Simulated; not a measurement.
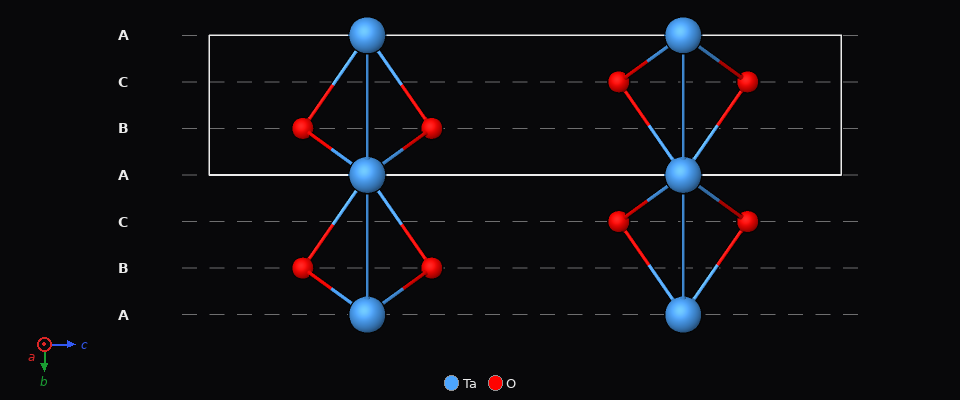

The picture looks along a close-packed row of the hexagonal mesh; c points to the right. The dashed lines mark the three columns A (0, 0), B (1/3, 2/3) and C (2/3, 1/3). The sequence starts with the first layer at or above the cell's origin.

TaO2. Coordinates: the geometry relaxed with the program, DFT PBE, scalar-relativistic, plane waves, PAW; the starting structure was generated, so it need not be a known form of this composition.

Give the sequence of layers in one repeat, with element and column.

O(B) – Ta(A) – O(B) – O(C) – Ta(A) – O(C) (six layers in 11.65 Å).

How are the O layers alone stacked?

O layers alone: BBCC, a sequence in which some neighbouring layers lie directly above each other.

Which positions between or in the O layers do the other atoms fill?

Ta: two trigonal-prismatic sites in each hexagonal cell. Two of the four gaps between O layers are empty, 3.45 Å wide.

What short polytype symbol fits?

Polytype symbol 2H, the symbol of a layered MX2 polytype (number of slabs in the repeat and lattice).

Timing: the PBE cell relaxation behind this (6 atoms in its input) took 2.3 min on one thread of AMD EPYC 7R43 (Zen 3), with a peak memory of 0.67 GiB. The command was `dft run input.yaml --threads 1 --pin off --max-ram 2560MiB --backend cpu --events-out ev --progress --plain --runs-dir out`. The host was shared with other jobs. The program was a development build.
